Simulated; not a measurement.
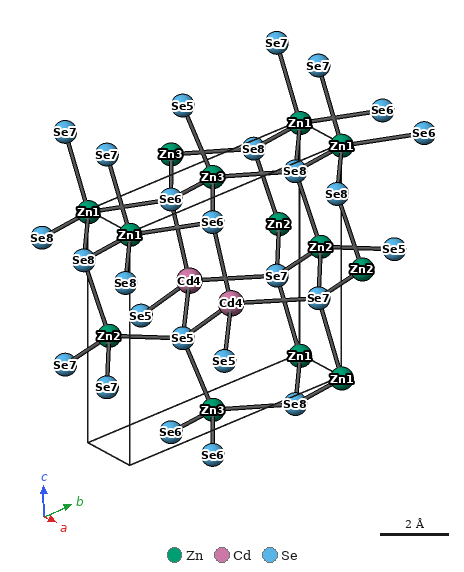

Solid Zn3CdSe4 (built on the database structure type), before the relaxation. The picture is a ball-and-stick view of the cell of the calculation, seen slightly off an axis.

Case: shaken.

Theory: DFT, PBEsol, plane waves, PAW.

The input:
```yaml
crystal:
  lattice:
    - [4.0996771366, -0.017725851, -0.0141970344]
    - [-0.037934817, 4.0264362625, 5.6868586191]
    - [-0.0023824068, -4.0306497597, 5.6898344735]
  atoms:
    - { symbol: Zn, position: [-0.0049445429, 1.0041845056, 0.9884192192] }
    - { symbol: Zn, position: [0.4963477095, 1.0027411296, 0.5061467053] }
    - { symbol: Zn, position: [0.4887068886, 0.4947529321, 0.9995097933] }
    - { symbol: Cd, position: [-0.0088252377, 0.4815781063, 0.5108473067] }
    - { symbol: Se, position: [0.4957868599, 0.3506232532, 0.3627579246] }
    - { symbol: Se, position: [0.017370119, 0.3889910336, 0.897689212] }
    - { symbol: Se, position: [-0.0009611037, 0.8928383456, 0.3761625167] }
    - { symbol: Se, position: [0.513445944, 0.8795317602, 0.8794521969] }
kpoints:
  mp_grid: { grid: [4, 4, 4] }
hamiltonian:
  xc: pbesol
scf:
  occupations: { method: fermi_dirac, width: 0.05 }
relax:
  f_tol: 0.01
  cell: {}
  max_steps: 120
```

Run as
```bash
dft run input.yaml --threads 4 --pin off --max-ram 4608MiB --backend cpu --events-out ev --progress --plain --runs-dir out
```

**What does the optimiser find from here?**

Se6 moves most relative to the cell: 0.17 Å roughly along [−1 −1 0]. Largest moves by element: Se 0.17 Å, Cd 0.14 Å, Zn 0.09 Å. The drawn cell changes as follows: a 4.100 → 4.072 Å (−0.7 %), b 6.968 → 7.032 Å (+0.9 %), c 6.973 → 7.031 Å (+0.8 %), γ 90.6° → 90.0°; the volume changes by +1.1 %. Near-neighbour distances that change, for instance: Zn3–Se6 2.257 → 2.454 Å, Zn2–Se5 2.295 → 2.425 Å, Zn1–Se8 2.373 → 2.487 Å, Cd4–Se7 2.703 → 2.592 Å. Bond angles that change, for instance: Zn1–Se6–Cd4 97.9° → 107.3°, Se6–Zn3–Se6 120.0° → 112.1°, Zn3–Se6–Zn3 120.0° → 112.1°. The space group (tolerance 0.01 Å) goes from P1 (No. 1) to Amm2 (No. 38). After 4 accepted moves (5 points after the start) the energy has fallen by 0.335 eV per cell of the calculation. Largest force component: 1.2 eV/Å at the start, 0.0036 eV/Å at the end. Pressure: 1.26 GPa at the start and 0.00 GPa at the end. At 1 point the geometry stayed and the basis and grid were re-selected for the new cell (energy shift of 0.5 meV per cell of the calculation at most each time).

After the run, drawn alike:

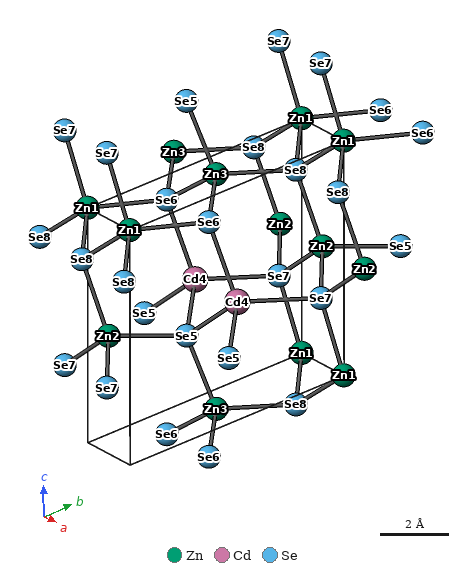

The PBEsol relaxation behind this (8 atoms in its input) needed 74 s (wall time) on 4 threads of Arm Neoverse V1, with a peak memory of 0.79 GiB. The host was shared, and the program was a development build.
